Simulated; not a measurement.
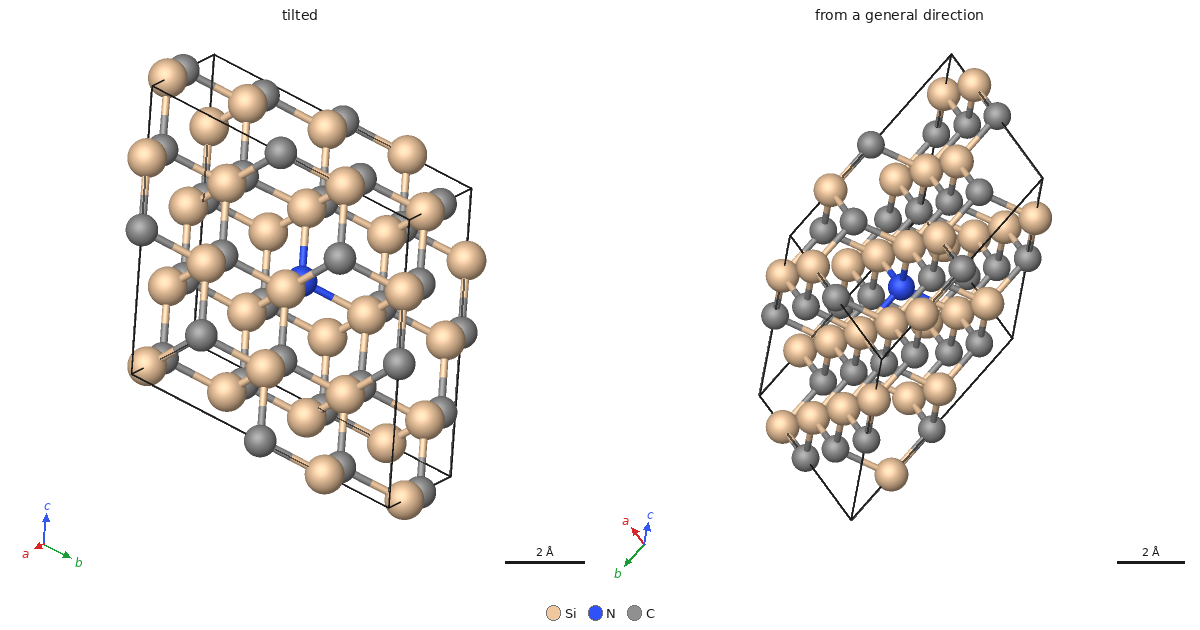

Ball-and-stick representation of a periodic structure, projected slightly off an axis and from a general direction. The lines enclose the supercell; boundary atoms appear with their images. The host is SiC, in a cell of 32 sites, and the cell carries a charge of +1.

> What kind of defect was put in?

Nitrogen on a carbon site (a substitutional impurity). It is bonded to four Si in a tetrahedral arrangement at about 1.9 Å.

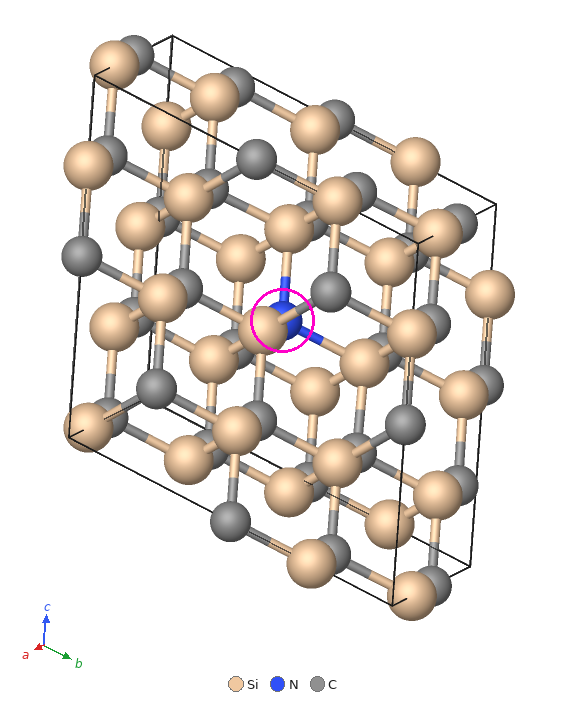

The same cell with a ring at the defect's site.

The atoms were relaxed in the host's cell with DFT PBE, scalar-relativistic, plane waves, PAW.

Timing: the PBE relaxation behind this (32 atoms in its input) needed 3.8 s of wall time on 8 threads of Arm Neoverse V1, with a peak memory of 0.68 GiB. The machine was shared, so the time is rough. The program was a development build.
